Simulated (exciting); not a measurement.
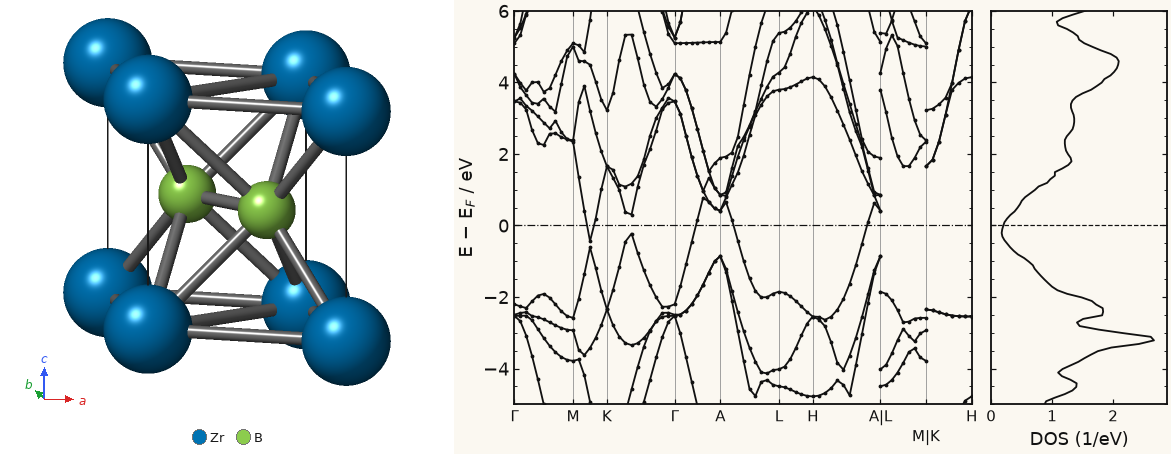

Band structure and density of states, beside the structure. Energies are counted from the Fermi level.

System: AlB2-type ZrB$_{2}$, space group P6/mmm, 3 atoms in the cell; a = 3.170 Å, c = 3.533 Å (hexagonal axes).

Method: LDA, all-electron LAPW+lo, shipped species files, valence relativity iora*, no spin polarisation, no spin-orbit coupling, 10×10×8 k mesh, Fermi-Dirac smearing of 0.05 eV (exciting).

> Does this material conduct, going by its bands?

A metal: bands cross the Fermi level along this path.

> Which levels at L lie nearest to the Fermi level?

At L the nearest levels lie 1.85 eV below and 3.80 eV above the Fermi level.

Bands are joined in order of energy, so crossings between the computed points show as kinks or gaps.

Timing: the LDA band structure behind this (3 atoms in its input) took 5 min on one thread of Arm Neoverse V1. The command was `OMP_NUM_THREADS=1 exciting_smp`. The host was shared with other jobs.
